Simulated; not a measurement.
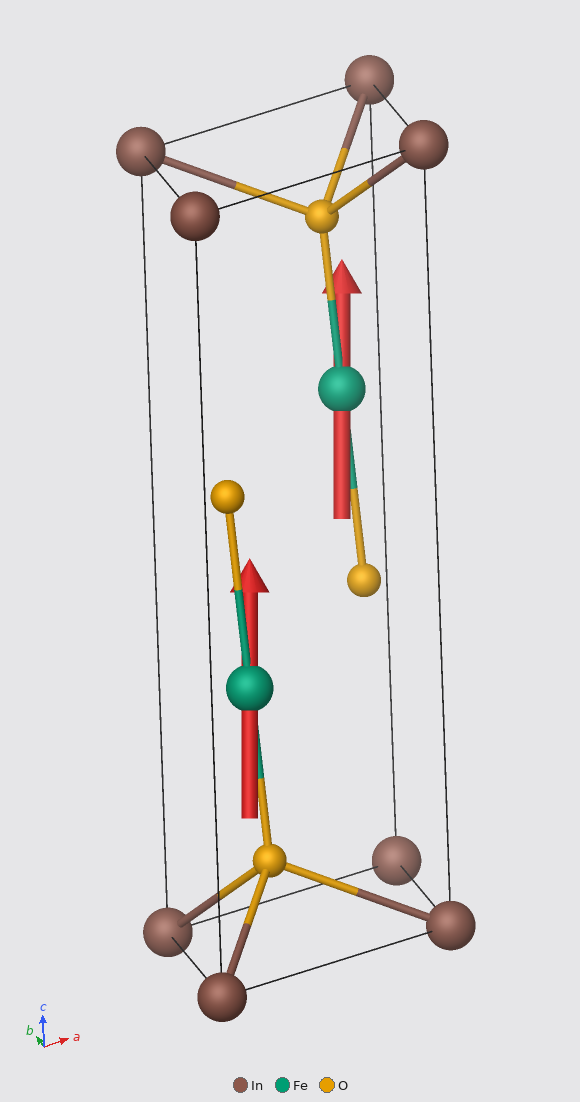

Structure drawing (ball-and-stick), viewed slightly off an axis. The wireframe shows the cell (the run's own, in a reduced setting). Arrows are the site magnetic moments above 0.25 μB (those induced on non-metal atoms are left out); longer means larger, and red and blue are up and down (without spin-orbit coupling the axis itself is arbitrary).

This is the state reached for InFe$_{2}$O$_{4}$. Computed with DFT PBE, scalar-relativistic, plane waves, PAW. Settings: a kinetic-energy cutoff of 420 eV, k-points about 0.18 Å⁻¹ apart, Gaussian smearing of 0.1 eV, collinear spins.

Describe the spin arrangement.

Answer. Ferromagnetic (within this cell). Site moments: 2 Fe +3.5 μB. The net spin moment of the whole cell is 9.0 μB, including what lies between the atoms and on sites without an arrow.

The structure was taken from a structure listed in the Materials Project. Relaxation method: DFT PBE, scalar-relativistic, plane waves, PAW.

Time and hardware: the PBE cell relaxation behind this (7 atoms in its input) needed 3.1 min (wall time) on one thread of Intel Xeon 6975P-C (Granite Rapids), with a peak memory of 1.2 GiB. The host was shared, so the time is rough. The program was a development build.
